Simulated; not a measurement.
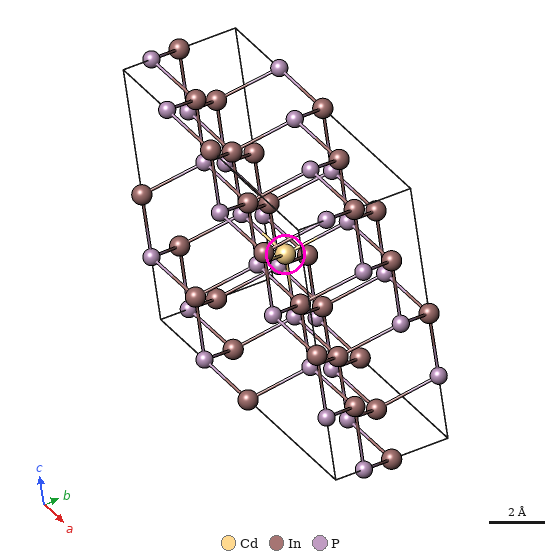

The image is a ball-and-stick drawing of a crystal, viewed slightly off an axis. Lines trace the edges of the supercell. The host is InP, in a cell of 32 sites, and the cell carries a charge of -1. A ring marks the defect's site.

> Where does the cell differ from the host, and how?

Cadmium on an indium site (a substitutional impurity). It is bonded to four P in a tetrahedral arrangement at about 2.6 Å.

The atoms were relaxed in the host's cell with the program, DFT PBE, scalar-relativistic, plane waves, PAW.

Cost: the PBE relaxation behind this (32 atoms in its input) took 92 s of wall time on 4 threads of Arm Neoverse V2, with a peak memory of 2.9 GiB. The machine was shared, and the program was a development build.
